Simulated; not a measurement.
# Energy of Al along a shift of atoms along one path

System: Al (R-3m, 2 atoms in the cell).
Method: DFT PBE+D3(BJ), scalar-relativistic, plane waves, PAW, no spin polarisation.

The 5 runs differ only in the geometry, by a shift of atoms along one path in a fixed cell. The shift s is measured from run 3: Al2 moves along the Cartesian direction (−0.58, −0.58, 0.58), and Al1 with it in fixed proportion. The structure derives from an entry of the Crystallography Open Database.

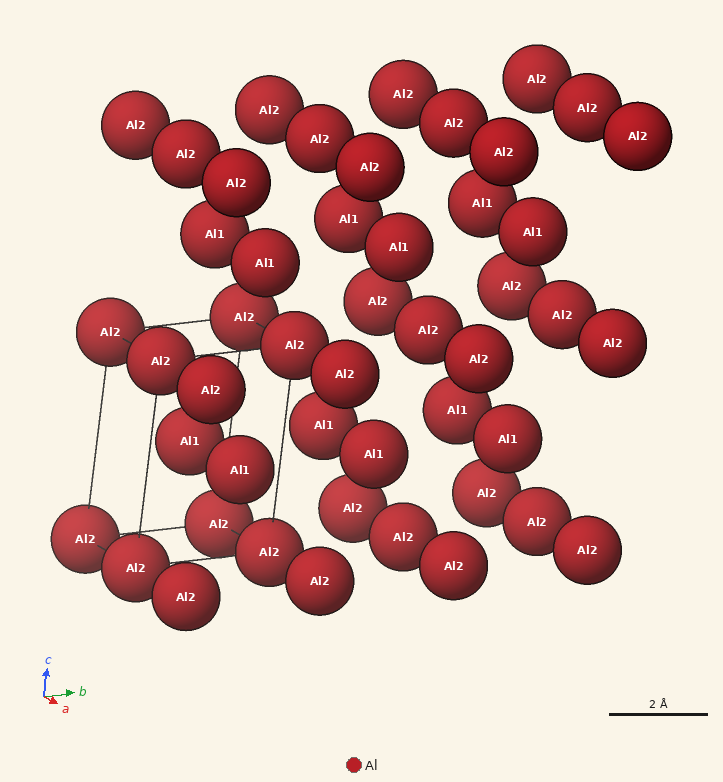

Figure 1. The structure of run 3 (spheres-only view of the cell of the calculation, repeated 2 × 3 × 2, seen slightly off an axis; atoms are numbered from 1 in the order of the input).

### Input of run 3
```yaml
crystal:
  lattice:
    - [0.0, -1.9913628294, -1.9913628294]
    - [-1.9913628294, 0.0, -1.9913628294]
    - [1.9913628294, 1.9913628294, -3.9827256588]
  atoms:
    - { symbol: Al, position: [0.498912773, 0.498912773, 0.5032616811] }
    - { symbol: Al, position: [0.001087227, 0.001087227, -0.0032616811] }
basis:
  ecutwfc: 420
kpoints:
  mp_grid: { grid: [24, 24, 24] }
hamiltonian:
  xc: pbe
  dispersion: d3bj
scf:
  occupations: { method: gaussian, width: 0.15 }
output:
  forces: true
  stress: true
  eigenvalues: true
```

Command:
```bash
dft run input.yaml --threads 2 --pin off --max-ram 5120MiB --backend cpu --events-out ev --progress --plain --runs-dir out
```

Lattice vectors (Å) and fractional positions of run 3:
```
   0.000000   -1.991363   -1.991363
  -1.991363    0.000000   -1.991363
   1.991363    1.991363   -3.982726
Al  0.498913  0.498913  0.503262
Al  0.001087  0.001087 -0.003262
```

Run 2 differs from it as follows:
```diff
-    - { symbol: Al, position: [0.498912773, 0.498912773, 0.5032616811] }
-    - { symbol: Al, position: [0.001087227, 0.001087227, -0.0032616811] }
+    - { symbol: Al, position: [0.5043489081, 0.5043489081, 0.4869532756] }
+    - { symbol: Al, position: [-0.0043489081, -0.0043489081, 0.0130467244] }
```

### Results, with one run withheld

| run | shift s of Al2 (Å) | free energy per atom, from the lowest run given (meV) | pressure (GPa) | force along the path (eV/Å) |
| --- | --- | --- | --- | --- |
| 1 | −0.1350 | 87.09 | 2.66 | 3.034 |
| 2 | −0.0750 | ? | ? | ? |
| 3 | 0.0000 | 0.00 | 0.01 | −0.358 |
| 4 | 0.0300 | 10.76 | 0.34 | −1.079 |
| 5 | 0.0600 | 32.54 | 1.01 | −1.832 |

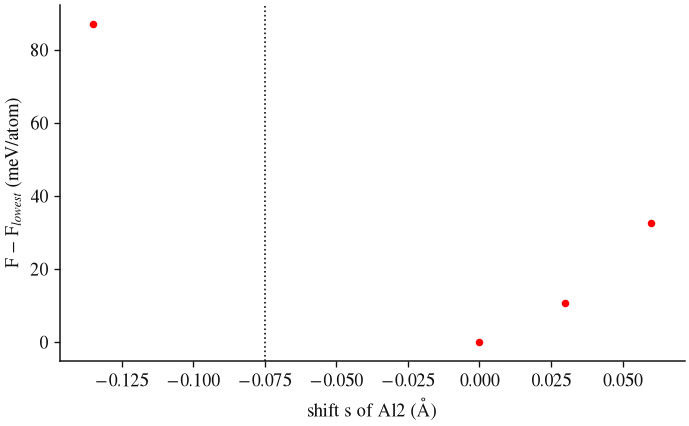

Figure 2. Free energy per atom of the runs given; the dotted line marks run 2.

What should run 2 give?

A quadratic polynomial in the coordinate, fitted to the 4 runs given, misses them by at most 0.02 meV per atom. With x = s + 0.0113, it reads F = −1.2338 + 39.34 x + 6090.2 x² (meV per atom). At run 2 it gives 20.97 meV per atom, and the run itself gives 20.23. The slope of the fit gives a force −dF/ds of 1.473 eV/Å along the path (summed over the atoms that move), and the printed forces give 1.450 eV/Å. The fit has its minimum at s = −0.0145 Å. So low a polynomial doesn't follow these energies more closely.

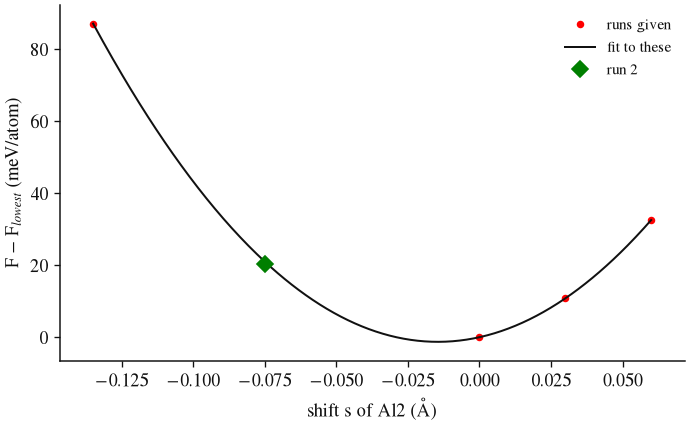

Figure 3. The fit and the withheld run.

### Output, shortened to warnings, some set-up lines, iterations and results (run 2)
```
Basis set: ecut = 420 eV, 633 PW (Γ), exchange–correlation on 40×40×72 points (8 copies of the dense FFT grid, shifted against one another)
Symmetry: 12 space group operations
k-points: 1313 of 13824
Initial density: superposition of atomic densities (neutral atoms: chi_scale 0, normalization atom), corrected by the library's trained network
[...]
SCF iter   1: F=—  HF=-1075.653659 eV  |F-HF|=—  |Δ(HF+E_count)|=         —  Δρ=5.80e-4  dr2=4.80e-5  ethr=1.77e-3  ⟨swp⟩=5.0  Hψ=73021  notcnv=0
SCF iter   2: F=—  HF=-1075.653792 eV  |F-HF|=—  |Δ(HF+E_count)|=   1.32e-4  Δρ=3.30e-4  dr2=1.57e-5  ethr=7.99e-7  ⟨swp⟩=1.8  Hψ=21613  notcnv=0  defer=2
SCF iter   3: F=—  HF=-1075.653812 eV  |F-HF|=—  |Δ(HF+E_count)|=   1.99e-5  Δρ=2.89e-5  dr2=7.07e-7  ethr=2.62e-7  ⟨swp⟩=2.0  Hψ=12897  notcnv=0
SCF iter   4: F=-1075.653812 eV  HF=-1075.653812 eV  |F-HF|=9.31e-9  |Δ(HF+E_count)|=   1.93e-7  Δρ=1.17e-5  dr2=6.65e-8  ethr=1.18e-8  ⟨swp⟩=2.0  Hψ=11287  notcnv=0
SCF iter   5: F=-1075.653812 eV  HF=-1075.653812 eV  |F-HF|=4.40e-9  |Δ(HF+E_count)|=   1.38e-8  Δρ=3.35e-6  dr2=1.40e-9  ethr=1.11e-9  ⟨swp⟩=1.8  Hψ=11136  notcnv=0
SCF iter   6: F=-1075.653812 eV  HF=-1075.653812 eV  |F-HF|=1.10e-10  |Δ(HF+E_count)|=   4.37e-9  Δρ=4.73e-7  dr2=1.95e-11  ethr=2.34e-11  ⟨swp⟩=1.5  Hψ=29967  notcnv=0
SCF 1 converged in 6 iterations: F = -1075.653812 eV  dr2 = 1.95e-11
SCF converged after 6 iterations
Free energy (F): -1075.653812 eV
Harris-Foulkes:  -1075.653812 eV  (|F-HF|=1.10e-10)
Internal energy: -1075.644298 eV  (E = F + TS)
E sigma→0 (E₀):  -1075.649055 eV
Entropy (-TS):   -0.009514 eV (-4.757 meV/atom)
Fermi energy:    8.412046 eV
--- Per-component energies (eV) ---
  E_band       = 23.102103
  E_kinetic    = 47.030942
  E_local      = 20.526375  (includes V_loc(G=0)·N_el)
  E_nonlocal   = 20.851259
  E_hartree    = 0.445673
  E_xc         = -80.083507
  E_vxc        = -58.720928  (∫ρ·V_xc dr)
  E_paw        = -934.857929  (= ΣΔE_a)
  E_vpaw       = -7.476882  (= ΣTr[D̂ρ^β])
  E_aug_tail   = -0.000004  (compensation charges beyond the density's cutoff)
  E_ewald      = -148.853091
  E_disp       = -0.704015  (pairwise vdW)
  E_smearing   = -0.009514  (= −TS)
  E_closure    = 0.000000  (closes the sum)
  Σ components = -1075.653812   (vs F -1075.653812, Δ=0.00e0)
--- Forces (eV/Å), atoms counted from 1 ---
  atom   1  Al     0.41865253     0.41865253    -0.41865253
  atom   2  Al    -0.41865253    -0.41865253     0.41865253
  max |Σ_I F_I| component: 1.11e-16 eV/Å
--- Stress (GPa, compression-positive) ---
        0.632817       0.259726      -0.259726
        0.259726       0.632817      -0.259726
       -0.259726      -0.259726       0.632817
  P = ⅓ Tr σ = 0.6328 GPa (6.328 kbar)
```

Cost: 5 timed runs behind this (PBE+D3(BJ) single point; inputs of 2 atoms) needed 13 to 16 s of wall time each (median 15 s), on 2 threads of Intel Xeon at 2.7 GHz. The hosts were shared, so the times are rough. The program was a development build.
